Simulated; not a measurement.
## Electronic structure of BN in real space

The calculation's input:

```
crystal:
  lattice:
    - [0.0, 3.49531583, 2.16609124]
    - [1.2516321, 0.0, 2.16609124]
    - [1.2516321, 3.49531583, 0.0]
  atoms:
    - { symbol: "N", position: [0.66665134, 0.66665134, 0.33334866] }
    - { symbol: B, position: [4.865e-05, 4.865e-05, 0.99995135] }
hamiltonian:
  xc: hse06
  pseudopotentials: { kind: paw }
kpoints:
  mp_grid: { grid: [8, 8, 8] }
  band_path:
    path:
      - [[0.0, 0.0, 0.0], [-0.5, -0.5, 0.0], [-1.0, -0.5, -0.5], [-0.5, 0.0, -0.5], [0.0, 0.0, 0.0], [0.0, -0.3655286517, -0.3655286517], [-0.5, -0.6985850042, -0.1985850042], [-0.5, -0.5, 0.0]]
      - [[-1.0, -0.5, -0.5], [-1.0, -0.6344713483, -0.6344713483]]
      - [[0.0, -0.3655286517, -0.3655286517], [-0.5, -0.3014149958, -0.8014149958], [-0.5, 0.0, -0.5]]
      - [[-0.5, -0.5, -0.5], [0.0, 0.0, 0.0]]
    npoints: 4
scf:
  occupations: { method: fermi_dirac, width: 0.05 }
  n_extra_bands: 6
output:
  forces: true
  stress: true
  eigenvalues: true
  fatbands: false
  write_density: true
  write_potential: true
  elf: true
  volumetric_format: npy
```

Below, planes, directions and counts refer to the conventional cell (a = 2.50 Å, b = 6.99 Å, c = 4.33 Å, α = 90.00°, β = 90.00°, γ = 90.00°).

Space group Fmm2; a cell that goes back to a database of computed crystals (as listed there, or changed since), not necessarily the ambient phase.

Level of theory: Kohn-Sham DFT of a periodic cell, HSE06, built-in PAW.

In a PAW calculation such maps are meaningful between the atoms, not at the nuclei.

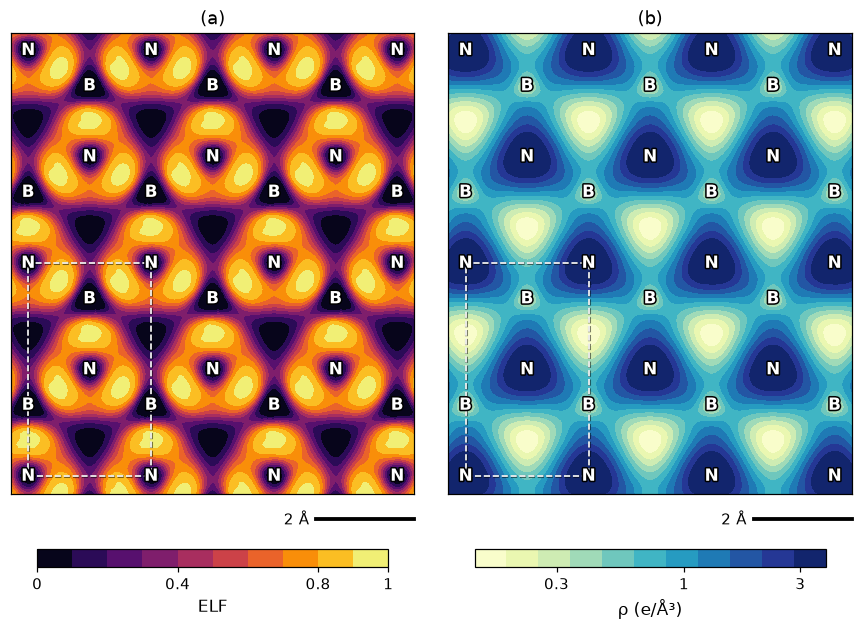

Figure 1. (a) electron localisation function; (b) valence pseudo-density on the (010) plane of the conventional cell.

### What does the map show?

- Atoms in the plane: N and B.
- B–N (1.44 Å): ρ is about 1.8 e/Å³ halfway; the ELF peaks at about 0.95 between the atoms; a polar covalent bond.
- Between the atoms the lowest density in this plane is 0.14 e/Å³.

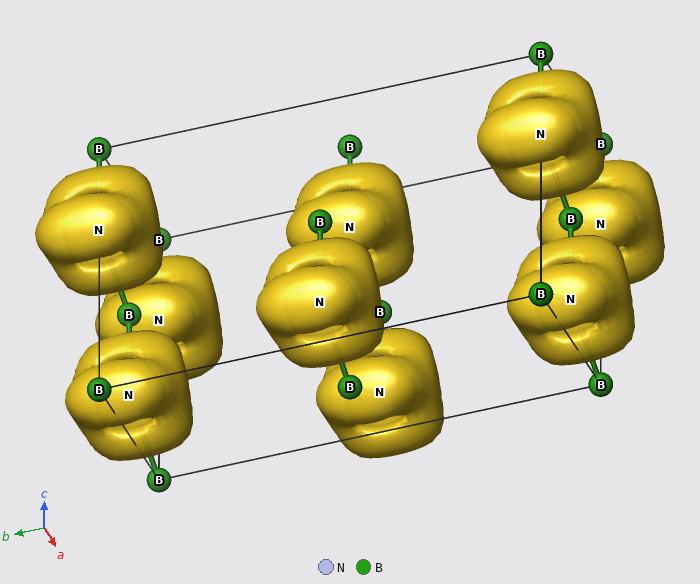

Figure 2. Isosurface of the ELF at 0.75 (yellow), seen at an oblique angle. Only the valence region is drawn (cores and ρ < 0.01 e/Å³ removed). Sticks mark near contacts.

### Where are the electrons localised?

The surface consists of four regions on N in which the atom's valence shell and bonds are merged, counted in one cell of 8 atoms. Any copies at cell faces, edges or corners count once.

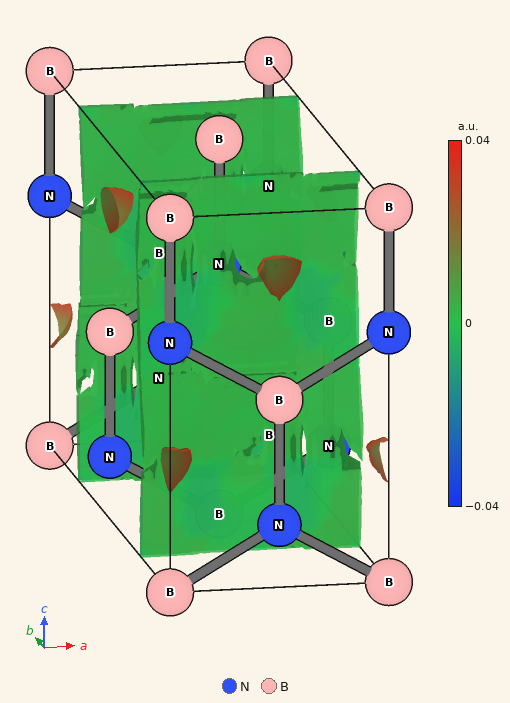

Figure 3. Non-covalent interaction (NCI) plot: the surface where the reduced density gradient is 0.5, for densities under 0.05 a.u., coloured by sign(λ₂)ρ; seen slightly off an axis.

### Which non-covalent interactions does the plot reveal?

- Sheets between layers or molecules: a weak contact (green) (×2)
- Inside the ring or cage of B and N: steric crowding (red) (×4)

### Does the calculation make it a metal, or give it a gap?

It is gapped, with a Kohn–Sham gap of 5.1 eV at the computed k-points (the band edges may lie off the mesh, which would make the gap smaller).

Run time: the HSE06 band structure behind this (2 atoms in its input) took 65 s of wall time on one NVIDIA H100 GPU, with 2 threads of AMD EPYC 7R13 (Zen 3). The host was shared, and the program was a development build.
